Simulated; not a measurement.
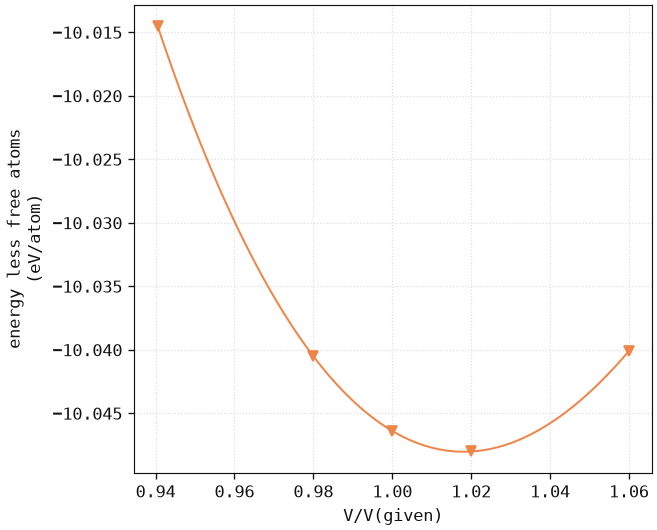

Plotted: energy less free atoms against V/V(given) for GdTe, space group Fm-3m (No. 225).

Starting cell:
```
Gd Te
1.0
     0.00000    3.11293    3.11293
     3.11293    0.00000    3.11293
     3.11293    3.11293    0.00000
Gd Te
1 1
Cartesian
  0.0000 0.0000 0.0000
  3.1129 3.1129 3.1129
```

Computed with an electronic-structure code: periodic Kohn-Sham DFT of a crystal at fixed atoms, scaled to the stated factor times the given cell; pressure positive in compression, energy less spherical unpolarised free atoms. Level: PBE, collinear spin. The state reached is ferromagnetic.

- method: all-electron LAPW
- relativity: scalar
- k mesh: 9×9×9
- occupations: Fermi–Dirac
- smearing width: 0.05 eV
- basis error target: 1 (meV/atom)
- nucleus: Gaussian

V(given) is 30.17 Å³/atom.

From this curve and the settings, what does the calculation give for the pressure and cell moment at the same points?

The pressure falls from 4.952 GPa at V/V(given) 0.941 to −1.910 GPa at 1.060, and changes sign near 1.018. The cell moment falls from 6.824 μB at V/V(given) 0.941 to 6.812 μB at 1.060.

```json
{"V/V(given)": "0.941", "pressure (GPa)": "4.952", "cell moment (μB)": "6.824"}
{"V/V(given)": "0.980", "pressure (GPa)": "2.164", "cell moment (μB)": "6.819"}
{"V/V(given)": "1.000", "pressure (GPa)": "0.970", "cell moment (μB)": "6.816"}
{"V/V(given)": "1.020", "pressure (GPa)": "-0.099", "cell moment (μB)": "6.815"}
{"V/V(given)": "1.060", "pressure (GPa)": "-1.910", "cell moment (μB)": "6.812"}
```

Note: no spin-orbit coupling on heavy atoms; open f shell, the state may not be the lowest.

Time and hardware: 5 timed runs behind this (inputs of 2 atoms) needed 56 to 75 s of wall time each (median 57 s), on one thread (processor not recorded). Launch command: `dft run input.yaml --threads 1 --pin off --max-ram 3072MiB --backend cpu --events-out ev --progress --plain --runs-dir out`. The program was a development build.
